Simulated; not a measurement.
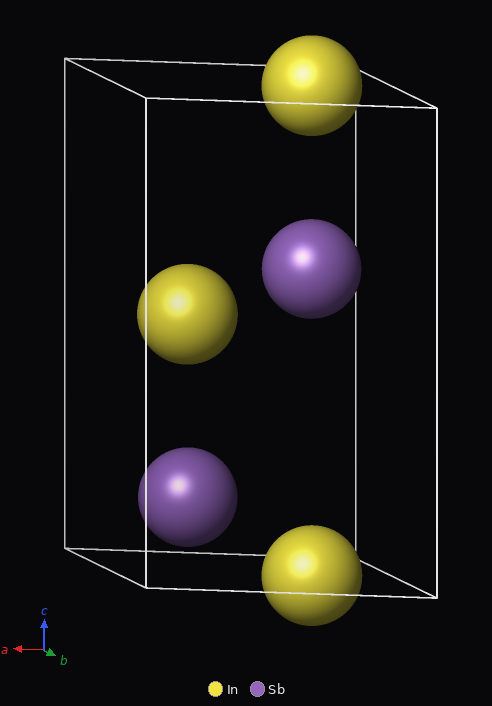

View from a general direction, drawn as a spheres-only model. The wireframe shows the unit cell. Cell: a = 4.625 Å, b = 4.623 Å, c = 7.616 Å, α = 90.00°, β = 90.00°, γ = 120.02°.

Description:

- The material is InSb.
- Strictly the space group is Cmc2_1 (No. 36, within 0.01 Å). It is a distorted form of a primitive hexagonal structure, space group P6_3mc (No. 186) within 0.25 Å: wurtzite.
- The cell comprises 2 formula units: 2 In, 2 Sb.
- Each In atom has four Sb in a tetrahedral arrangement at about 2.8 Å around it. Each Sb has four In in a tetrahedral arrangement at about 2.8 Å.

Origin of the cell: a structure listed in the Materials Project. Earlier steps of the study may have refined or changed the cell and positions. A calculation with the program used it as input.

Run time: the PBE single point behind this (4 atoms in its input) took 2.4 s (wall time) on one thread of Intel Xeon 6975P-C (Granite Rapids), with a peak memory of 0.41 GiB. The host was shared, and the program was a development build.
